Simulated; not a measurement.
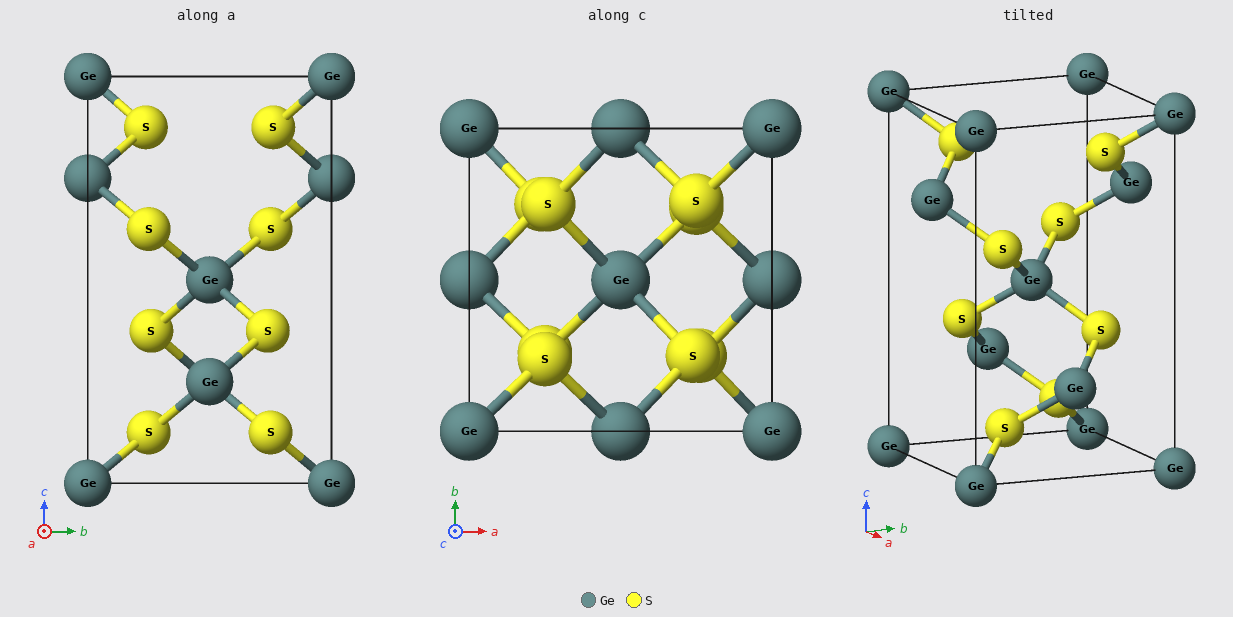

View along the a axis, along the c axis and slightly off an axis, drawn as a ball-and-stick model. Atoms at the boundary of the conventional unit cell (the box) are drawn once for each face, edge or corner they touch.

Size of the cell: a = 5.480 Å, b = 5.480 Å, c = 9.143 Å, α = 90.00°, β = 90.00°, γ = 90.00°.

Q: What is the chemical formula?

A: GeS2. The cell holds 4 Ge, 8 S, counting shared atoms by their share.

Q: What lattice type does the structure have?

A: Body-centred tetragonal.

Q: Determine the space group.

A: I-42d (No. 122), with Ge on 4a and S on 8d.

Q: What does the coordination shell of S look like?

A: Each S has two Ge in a bent arrangement at about 2.2 Å.

Q: Describe the environment of the Ge atoms.

A: Each Ge has four S in a distorted tetrahedral arrangement at about 2.2 Å.

The model was built from a structure as deposited in the Crystallography Open Database. Earlier steps of the study may have refined or changed the cell and positions. An electronic-structure calculation with the program was run on it.

The PBEsol single point behind this (18 atoms in its input) took 7.5 s of wall time on 4 threads (processor not recorded). Launch command: `dft run input.yaml --threads 4 --pin off --max-ram 5120MiB --backend cpu --events-out ev --progress --plain --runs-dir out`. The program was a development build.
